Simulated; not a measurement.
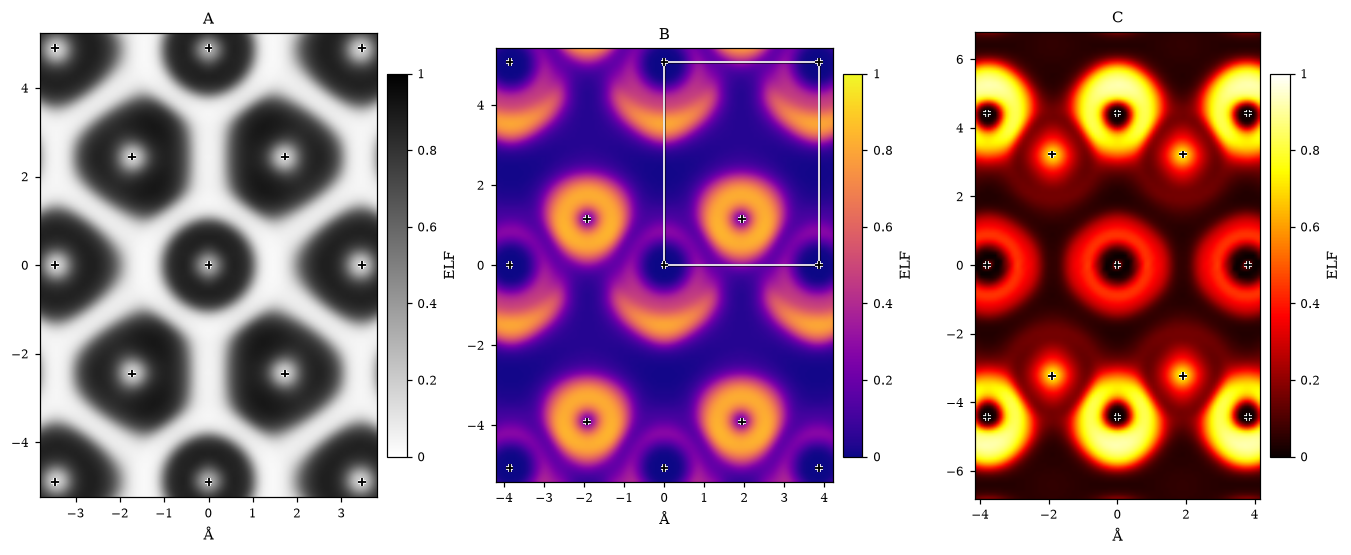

The electron localisation function of 3 systems, each on a plane through atoms (crosses mark nuclei in the plane).

These are results of DFT PBE, scalar-relativistic, plane waves, PAW, not measurements.

System 1: TlNi2S2, the (101̄) plane of the conventional cell. Space group Cm; started from the TlNi2S2 prototype; changed on purpose from its base cell (atom 3 (Ni) moved 0.08 A along y); not relaxed (largest force 0.5 eV/Å); the program warned that a starting moment wasn't kept; spin-polarised, but the moments vanished.

System 2: YCl3, the (101) plane of the conventional cell. Space group Fm-3m; started from the BiF3 prototype, which need not be the ambient phase.

System 3: SnO, the (010) plane of the conventional cell. Space group P4/nmm; started from the SnO prototype.

```yaml
crystal:
  lattice:
    - [3.86825, 0.00000, 0.00000]
    - [0.00000, 3.86825, 0.00000]
    - [0.00000, 0.00000, 5.06763]
  atoms:
    - { symbol: Sn, position: [0.00000, 0.50000, 0.22872] }
    - { symbol: Sn, position: [0.50000, 0.00000, 0.77128] }
    - { symbol: O, position: [0.00000, 0.00000, 0.00000] }
    - { symbol: O, position: [0.50000, 0.50000, 0.00000] }
```

**Which map belongs to which system?**

Panel A is system 2, YCl3: the plane holds Y and Cl. Y–Cl (3.00 Å): the ELF peaks at about 0.90 in the valence shell of Cl, 0.9 Å from its nucleus, and drops to about 0.10 between the two atoms (a largely ionic contact). Panel B is system 3, SnO: the plane holds Sn and O. Sn–O (2.25 Å): the ELF peaks at about 0.85 in the valence shell of O, 0.6 Å from its nucleus, and is about 0.20 at the midpoint (no shared electron pair shows on this line). Panel C is system 1, TlNi2S2: the plane holds Tl, Ni and S. Ni–S (2.25 Å): the ELF peaks at about 0.80 in the valence shell of S, 0.8 Å from its nucleus, and is about 0.45 at the midpoint.

Run times: 3 timed runs behind this (PBE single point; inputs of 4 to 5 atoms) took 18 to 90 s of wall time each, on 2 to 4 threads of Arm Neoverse V1 or Arm Neoverse V2. Launch command of the longest: `dft run input.yaml --threads 4 --pin off --max-ram 7168MiB --backend cpu --events-out ev --progress --plain --runs-dir out`. The hosts were shared, and the program was a development build.
